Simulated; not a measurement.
# A series of single points on P

System: P (2 atoms in the cell).
Method: Kohn-Sham DFT of a periodic cell, PBEsol, built-in PAW, no spin polarisation.

The 6 runs differ only in the geometry, by an even scaling of the cell at fixed fractional positions. The structure derives from a Materials Project entry.

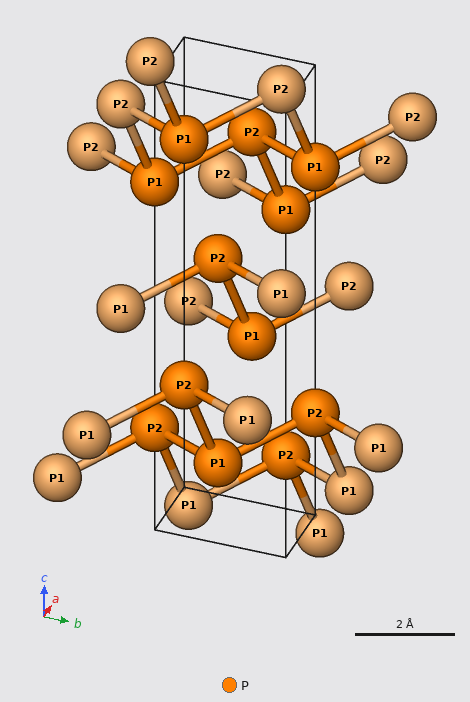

Figure 1. The structure of run 4 (ball-and-stick view of the cell 3 times as large as that of the calculation, set on its symmetry axes, seen at an oblique angle; neighbours outside the cell are drawn fainter; atoms are numbered from 1 in the order of the input).

**Input of run 4**
```yaml
crystal:
  lattice:
    - [1.7371541546, 1.0029464188, 3.1504069738]
    - [-1.7371541546, 1.0029464188, 3.1504069738]
    - [0.0, -2.0058928376, 3.1504069738]
  atoms:
    - { symbol: P, position: [0.77291975, 0.77291975, 0.77291975] }
    - { symbol: P, position: [0.22708025, 0.22708025, 0.22708025] }
hamiltonian:
  xc: pbesol
  pseudopotentials: { kind: paw }
kpoints:
  mp_grid: { grid: [9, 9, 9] }
scf:
  occupations: { method: fermi_dirac, width: 0.05 }
output:
  forces: true
  stress: true
  eigenvalues: true
```

Command:
```bash
dft run input.yaml --threads 2 --pin off --max-ram 5632MiB --backend cpu --events-out ev --progress --plain --runs-dir out
```

Run 3 differs from it as follows:
```diff
-    - [1.7371541546, 1.0029464188, 3.1504069738]
-    - [-1.7371541546, 1.0029464188, 3.1504069738]
-    - [0.0, -2.0058928376, 3.1504069738]
+    - [1.725725178, 0.9963478961, 3.1296800121]
+    - [-1.725725178, 0.9963478961, 3.1296800121]
+    - [0.0, -1.9926957921, 3.1296800121]
```

**Results, with one run withheld**

```csv
run,volume per atom (Å³),"free energy per atom, from the lowest run given (meV)",pressure (GPa)
1,15.175,6.45,4.35
2,15.498,0.00,2.08
3,16.144,?,?
4,16.467,4.90,−3.37
5,16.789,13.26,−4.91
6,17.112,24.62,−6.34
```

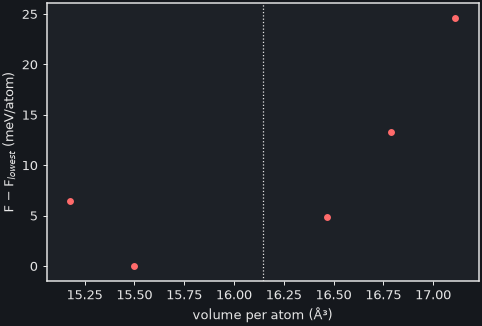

Figure 2. Free energy per atom of the runs given; the dotted line marks run 3.

Fit the runs given and predict run 3.

A cubic polynomial in V^(−2/3) (the Birch–Murnaghan form), fitted to the 5 runs given, misses them by at most 0.03 meV per atom. With x = V^(−2/3) − 0.15633 Å⁻², it reads F = 0.013117 − 1891.2 x + 4.166e+05 x² − 1.1786e+05 x³ (meV per atom). At run 3 it gives −0.39 meV per atom, and the run itself gives −0.29. The slope of the fit gives a pressure −dF/dV of −1.77 GPa there, and the run prints −1.77 GPa. The fit has its minimum at 15.832 Å³ per atom, where V d²F/dV² gives 94.1 GPa. Cell shape and fractional positions are held, so this is the stiffness under even scaling; the relaxed bulk modulus wasn't computed.

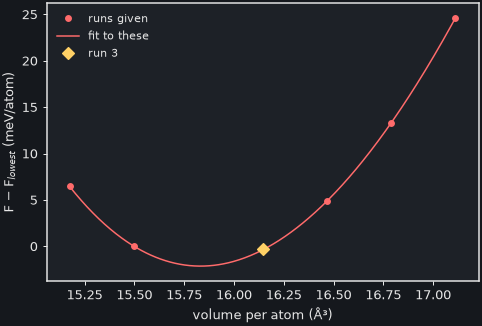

Figure 3. The fit and the withheld run.

**Output, shortened to warnings, some set-up lines, iterations and results (run 3)**
```
Basis set: ecut = 420 eV, 629 PW (Γ), exchange–correlation on 50×50×50 points (8 copies of the dense FFT grid, shifted against one another)
Symmetry: 12 space group operations
k-points: 85 of 729
Initial density: superposition of atomic densities (neutral atoms: chi_scale 0, normalization atom), corrected by the library's trained network
[...]
SCF iter   1: F=—  HF=-1480.124683 eV  |F-HF|=—  |Δ(HF+E_count)|=         —  Δρ=2.32e-3  dr2=1.67e-3  ethr=1.77e-3  ⟨swp⟩=6.4  Hψ=6729  notcnv=0
SCF iter   2: F=—  HF=-1480.124156 eV  |F-HF|=—  |Δ(HF+E_count)|=   5.27e-4  Δρ=1.32e-3  dr2=5.41e-4  ethr=1.67e-5  ⟨swp⟩=2.1  Hψ=1897  notcnv=0
SCF iter   3: F=—  HF=-1480.124118 eV  |F-HF|=—  |Δ(HF+E_count)|=   3.78e-5  Δρ=3.87e-4  dr2=7.97e-5  ethr=5.41e-6  ⟨swp⟩=2.1  Hψ=1192  notcnv=0
SCF iter   4: F=—  HF=-1480.124091 eV  |F-HF|=—  |Δ(HF+E_count)|=   2.79e-5  Δρ=1.20e-4  dr2=5.99e-6  ethr=7.97e-7  ⟨swp⟩=2.3  Hψ=1099  notcnv=0
SCF iter   5: F=-1480.124088 eV  HF=-1480.124088 eV  |F-HF|=2.60e-8  |Δ(HF+E_count)|=   2.59e-6  Δρ=1.51e-5  dr2=6.28e-8  ethr=5.99e-8  ⟨swp⟩=2.2  Hψ=1152  notcnv=0
SCF iter   6: F=-1480.124088 eV  HF=-1480.124088 eV  |F-HF|=8.80e-9  |Δ(HF+E_count)|=  1.06e-10  Δρ=6.20e-6  dr2=1.34e-8  ethr=6.28e-10  ⟨swp⟩=4.5  Hψ=4456  notcnv=0
SCF 1 converged in 6 iterations: F = -1480.124088 eV  dr2 = 1.34e-8
SCF converged after 6 iterations
Free energy (F): -1480.124088 eV
Harris-Foulkes:  -1480.124088 eV  (|F-HF|=8.80e-9)
Internal energy: -1480.121635 eV  (E = F + TS)
E sigma→0 (E₀):  -1480.122861 eV
Entropy (-TS):   -0.002453 eV (-1.227 meV/atom)
Fermi energy:    10.154450 eV
--- Per-component energies (eV) ---
  E_band       = 28.892645
  E_kinetic    = 140.603261
  E_local      = -75.430816  (includes V_loc(G=0)·N_el)
  E_nonlocal   = 67.693381
  E_hartree    = 16.591021
  E_xc         = -122.387521
  E_vxc        = -121.966620  (∫ρ·V_xc dr)
  E_paw        = -1108.099056  (= ΣΔE_a)
  E_vpaw       = -15.188217  (= ΣTr[D̂ρ^β])
  E_aug_tail   = 0.000006  (compensation charges beyond the density's cutoff)
  E_ewald      = -399.184103
  E_core_change = 0.092192  (= ΣΔE_core)
  E_smearing   = -0.002453  (= −TS)
  E_closure    = -0.000000  (closes the sum)
  Σ components = -1480.124088   (vs F -1480.124088, Δ=0.00e0)
--- Forces (eV/Å), atoms counted from 1 ---
  atom   1  P     -0.00000000    -0.00000000    -0.27064553
  atom   2  P      0.00000000     0.00000000     0.27064553
  max |Σ_I F_I| component: 5.55e-17 eV/Å
--- Stress (GPa, compression-positive) ---
       -1.171789       0.000000       0.000000
       -0.000000      -1.171789      -0.000000
       -0.000000      -0.000000      -2.978848
  P = ⅓ Tr σ = -1.7741 GPa (-17.741 kbar)
```
